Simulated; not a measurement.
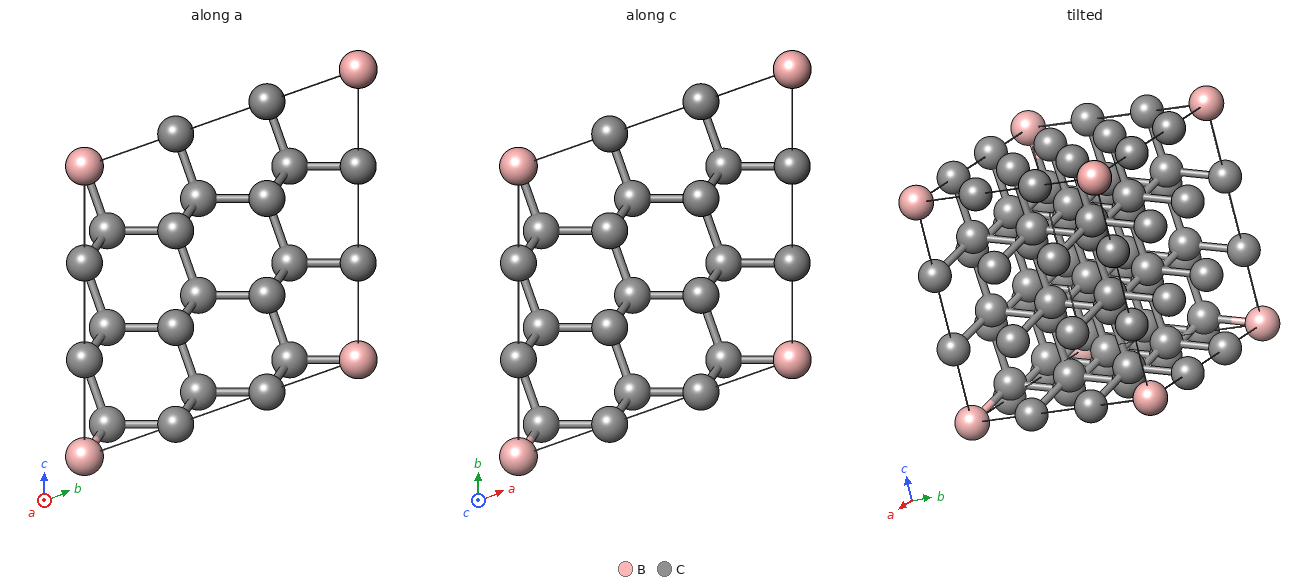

This ball-and-stick model is shown along the a axis, along the c axis and slightly off an axis. The lines enclose the simulation cell; boundary atoms appear with their images.

The formula is BC53. Its lattice is face-centred cubic, its space group F-43m (No. 216). Cell content: 1 B, 53 C, that is 1 formula unit. B is coordinated by four C in a tetrahedral arrangement. With all contacts inside bonding distance counted, the coordination numbers are C 4. The bonds build a three-dimensional framework.

Provenance: a measured structure from the Crystallography Open Database, repeated into a supercell with a point defect put in. Earlier steps of the study may have refined or changed the cell and positions. It was run through an electronic-structure code as a DFT input.

At this level of theory the cell isn't at rest (force components up to 0.9 eV/Å), so its distances can differ from those at equilibrium, the more so the softer the solid.

The run behind this (54 atoms in its input) took 31 s of wall time on one thread of Arm Neoverse V2, with a peak memory of 0.65 GiB. The host was shared, and the program was a development build.
